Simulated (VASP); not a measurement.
System: CdO₂, space group P-3m1 (No. 164).

The given structure:
```
Cd O
1.0
     3.39430    0.00000    0.00000
    -1.69715    2.93955    0.00000
     0.00000    0.00000    3.60894
Cd O
1 2
Direct
  0.00000 0.00000 0.00000
  0.33333 0.66667 0.28214
  0.66667 0.33333 0.71786
```

Method: plane-wave DFT, no spin polarisation; energies at scaled volumes of the given cell, shape and fractions fixed, counted from the fit's minimum, third-order Birch-Murnaghan fit (VASP 6.6.1). Level: r2SCAN.

| setting | value |
| --- | --- |
| k mesh | 8×8×6 |
| occupations | Fermi–Dirac |
| smearing width | 0.05 eV |
| potentials | VASP PAW PBE potentials, recommended |
| wave cutoff | 520 eV |

What does the calculation give for the energy and pressure against volume? The volume takes the values 11.52, 11.76, 12.00, 12.24, 12.48 Å³/atom.

A third-order Birch–Murnaghan fit gives V0 = 12.04 Å³/atom, B0 = 132 GPa and B′ = 4.9. The energy is 9.91 meV/atom at volume 11.52 Å³/atom and 6.29 meV/atom at 12.48 Å³/atom; the lowest computed point is at volume 12.00 Å³/atom (0.04 meV/atom), and no other minimum shows. The pressure falls from 6.24 GPa at volume 11.52 Å³/atom to −4.58 GPa at 12.48 Å³/atom, and changes sign near 12.02 Å³/atom.

| volume (Å³/atom) | energy (meV/atom) | pressure (GPa) |
| --- | --- | --- |
| 11.52 | 9.91 | 6.24 |
| 11.76 | 2.72 | 3.04 |
| 12.00 | 0.04 | 0.19 |
| 12.24 | 1.39 | −2.33 |
| 12.48 | 6.29 | −4.58 |

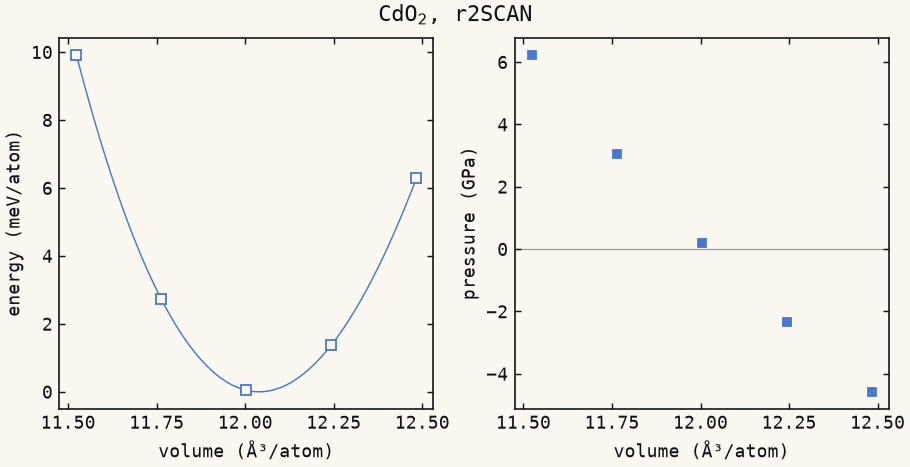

Caveats: shape and atomic fractions are frozen while scaling, which makes layered, chain and framework solids too stiff.

Cost: 6 timed runs behind this (r2SCAN equation of state; inputs of 3 atoms) took 61 s to 5.4 min of wall time each (median 66 s), on one MPI rank of Intel Xeon 6975P-C (Granite Rapids). Launch command: `mpirun -np 1 vasp_std > vasp.out`. The hosts were shared with other jobs.
